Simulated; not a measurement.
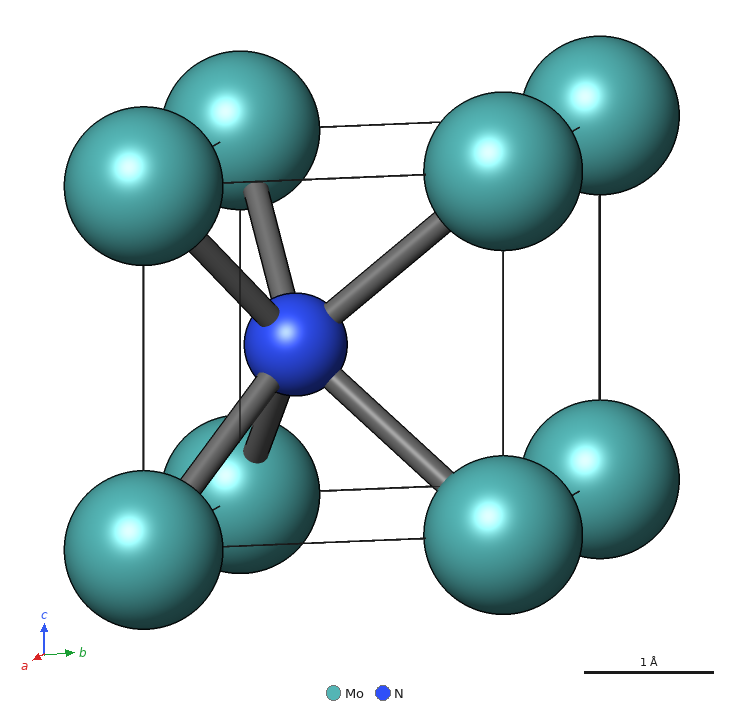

Ball-and-stick drawing of the structure, looking slightly off an axis. One conventional unit cell is framed, with atoms on its boundary repeated.

The box has a = 2.89 Å, b = 2.89 Å, c = 2.86 Å, α = 90.00°, β = 90.00°, γ = 120.00°.

Determine the stoichiometry.

Answer. MoN. The cell holds 1 Mo, 1 N, counting shared atoms by their share.

Which of the 230 space groups is it?

Answer. P-6m2 (No. 187), with Mo on 1a and N on 1f.

What does the coordination shell of N look like?

Answer. Six Mo in a trigonal prismatic arrangement at about 2.2 Å.

What is the topology of the bonding, in broad terms?

Answer. The bonds build a three-dimensional framework.

The cell started as a structure listed in the Materials Project. Earlier steps of the study may have refined or changed the cell and positions. It was set up as input for a calculation with the program.

The LDA single point behind this (2 atoms in its input) lasted 0.23 s of wall time on one thread (processor not recorded). Launch command: `dft run input.yaml --threads 1 --pin off --max-ram 1331MiB --backend cpu --events-out ev --progress --plain --runs-dir out`. The program was a development build.
